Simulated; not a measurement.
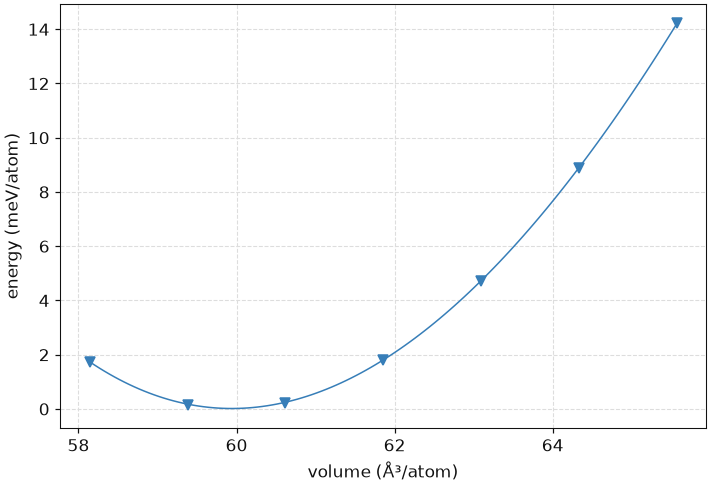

The figure shows the energy against volume for Sr, space group I4/mcm (No. 140).

Starting cell:
```yaml
crystal:
  lattice:
    - [-4.15850, 4.15850, 3.57681]
    - [4.15850, -4.15850, 3.57681]
    - [4.15850, 4.15850, -3.57681]
  atoms:
    - { symbol: Sr, position: [0.33545, 0.16455, 0.50000] }
    - { symbol: Sr, position: [0.66455, 0.83545, 0.50000] }
    - { symbol: Sr, position: [0.83545, 0.33545, 0.17090] }
    - { symbol: Sr, position: [0.16455, 0.66455, 0.82910] }
```

Method: plane-wave DFT, no spin polarisation; energies at scaled volumes of the given cell, shape and fractions fixed, counted from the fit's minimum, third-order Birch-Murnaghan fit. Level: PBE.

- k mesh: 5×5×5
- occupations: Fermi–Dirac
- smearing width: 0.05 eV
- potentials: built-in PAW
- wave cutoff: 420 eV
- density cutoff: 1680 eV

From this curve and the settings, what does the calculation give for the pressure at the same points?

The pressure falls from 0.31 GPa at volume 58.14 Å³/atom to −0.76 GPa at 65.57 Å³/atom, and changes sign near 59.9 Å³/atom.

| volume (Å³/atom) | pressure (GPa) |
| --- | --- |
| 58.14 | 0.31 |
| 59.38 | 0.09 |
| 60.62 | −0.11 |
| 61.85 | −0.29 |
| 63.09 | −0.46 |
| 64.33 | −0.62 |
| 65.57 | −0.76 |

Limits of the calculation: the atomic fractions, and in a volume scan the shape, are frozen while scaling, which makes layered, chain and framework solids too stiff.

The PBE equation of state behind this (4 atoms in its input) took 25 s on 2 threads of Arm Neoverse V1. The host was shared, so the time is rough. The program was a development build.
